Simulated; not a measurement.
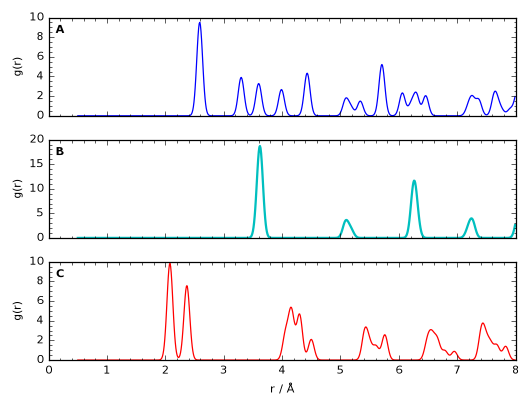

Calculated partial radial distribution functions of ZrO₂, each distance broadened by a Gaussian of σ = 0.05 Å. It is based on a calculation's input that goes back to an entry of the Crystallography Open Database (an earlier step may have relaxed or displaced it).

```
Zr O
1.0
     3.59610    0.00000    0.00000
     0.00000    3.59610    0.00000
     0.00000    0.00000    5.17700
Zr O
2 4
Direct
  0.00000 0.00000 0.00000
  0.50000 0.50000 0.50000
  0.00000 0.50000 0.20300
  0.00000 0.50000 0.70300
  0.50000 0.00000 0.29700
  0.50000 0.00000 0.79700
```

Assign each lettered curve to its atom pair.

panel A is O–O (first distance 2.59 Å); panel B is Zr–Zr (first distance 3.60 Å); panel C is Zr–O (first distance 2.08 Å).

Give the first two coordination shells of each pair (distances closer than 0.12 Å counted as one shell; neighbours averaged over all atoms of the first element).

| pair | first shell (Å) | neighbours in it | second shell (Å) | neighbours in the second |
| --- | --- | --- | --- | --- |
| O–O | 2.59 | 6 O per O | 3.30 | 4 |
| Zr–Zr | 3.60–3.63 | 12 Zr per Zr | 5.09–5.18 | 6 |
| Zr–O | 2.08 | 4 O per Zr | 2.37 | 4 |

Run time: the calculation behind this (6 atoms in its input) took 38 s of wall time on 2 threads (processor not recorded). The program was a development build.
